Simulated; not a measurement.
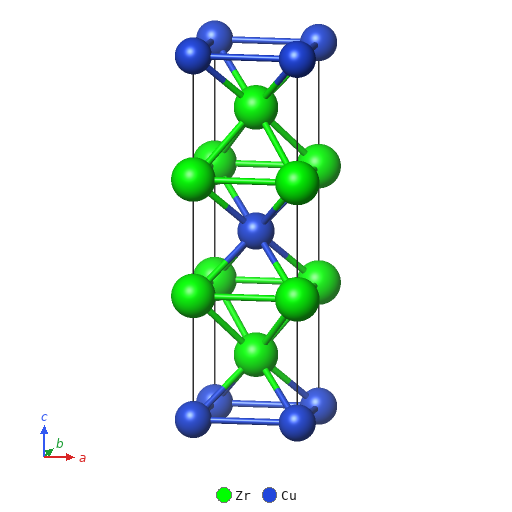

System: Zr₂Cu, space group I4/mmm (No. 139). The picture shows the conventional cell.

The given structure:
```xyz
3
Lattice="-1.6102 1.6102 5.5916 1.6102 -1.6102 5.5916 1.6102 1.6102 -5.5916" Properties=species:S:1:pos:R:3 pbc="T T T"
Zr    0.0000    0.0000    3.8023
Zr    0.0000    0.0000    7.3809
Cu    0.0000    0.0000    0.0000
```

Computed with an electronic-structure code: periodic Kohn-Sham DFT of a crystal at fixed atoms, scaled to the stated factor times the given cell; pressure positive in compression. Level: LDA.

- method: frozen-core PAW
- relativity: scalar
- k mesh: 14×14×14
- occupations: Fermi–Dirac
- smearing width: 0.05 eV
- wave cutoff: 420 eV
- PAW set: soft_2

V(given) is 19.33 Å³/atom.

What does the calculation give for the pressure against V/V(given)? The V/V(given) takes the values 0.94, 0.98, 1.01, 1.04.

The pressure falls from 0.9 GPa at V/V(given) 0.94 to −9.6 GPa at 1.04, and changes sign near 0.95.

```tsv
V/V(given)	pressure (GPa)
0.94	0.9
0.98	-3.9
1.01	-7.0
1.04	-9.6
```

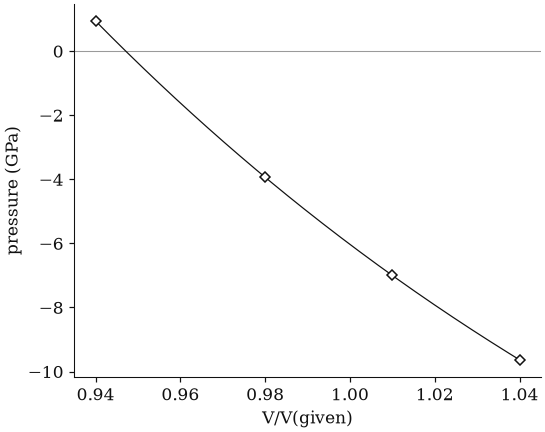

Caveats: PAW files made with PBE; no gap: field gradients move with the k mesh; the atomic fractions, and in a volume scan the shape, are frozen while scaling, which makes layered, chain and framework solids too stiff.

Run times: 4 timed runs behind this (inputs of 3 atoms) needed 20 to 26 s of wall time each, on one thread of Arm Neoverse V1. Launch command: `dft run input.yaml --threads 1 --pin off --max-ram 4096MiB --backend cpu --events-out ev --progress --plain --runs-dir out`. The hosts were shared, so the times are rough. The program was a development build.
